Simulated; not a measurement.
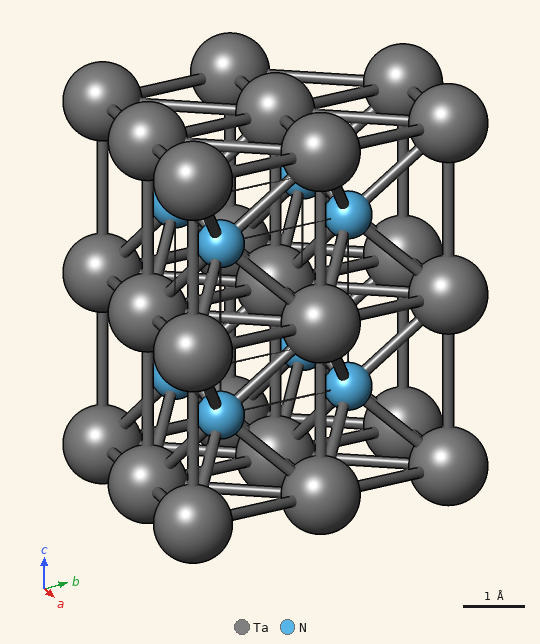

An orthographic ball-and-stick view of the structure, slightly off an axis. The conventional unit cell is drawn as a box. Periodic images bonded to atoms of the box are shown as well.

TaN, tungsten carbide (WC) type, space group P-6m2 (No. 187), a = 2.950 Å, b = 2.950 Å, c = 2.898 Å, α = 90.00°, β = 90.00°, γ = 120.00°. It goes back to a structure as deposited in the Crystallography Open Database. Earlier steps of the study may have refined or changed the cell and positions. It went into a calculation with the program.

This one geometry was computed with an electronic-structure code (DFT, plane waves, PAW) at four levels of theory: PBE with spin-orbit coupling, PBEsol, r2SCAN and PBE.

Question: Which level gives the highest pressure at this volume, and what does that say about its equilibrium volume?

Answer: Highest: PBE with spin-orbit coupling (-0.4 GPa) and PBE (0.0 GPa), which points to the largest equilibrium volume. Lowest, with the smallest volume: PBEsol (-9.3 GPa). Levels within 0.5 GPa of each other can't be told apart.

Question: How does the band gap change with the level of theory?

Answer: All levels give a metal.

Question: Collect the results in a table.

Answer:
| level | cutoff (eV) | k-mesh of the run's cell | gap (eV) | pressure (GPa) |
| --- | --- | --- | --- | --- |
| PBE with spin-orbit coupling | 420 | 18×18×14 | metal | -0.4 |
| PBEsol | 420 | 18×18×14 | metal | -9.3 |
| r2SCAN | 500 | 18×18×14 | metal | -4.9 |
| PBE | 420 | 18×18×14 | metal | 0.0 |

Gaps are taken on the k-mesh or band path of each run.

Wall time of the runs with 2 atoms in the input: PBE single point, 37 s; PBEsol single point, 38 s; PBE single point with spin-orbit coupling, 47 s; r2SCAN single point, 62 s. They ran on one thread of Arm Neoverse V2. Launch command: `dft run input.yaml --threads 1 --pin off --max-ram 2560MiB --backend cpu --events-out ev --progress --plain --runs-dir out`. This isn't a like-for-like benchmark. The hosts were shared with other jobs. The program was a development build.
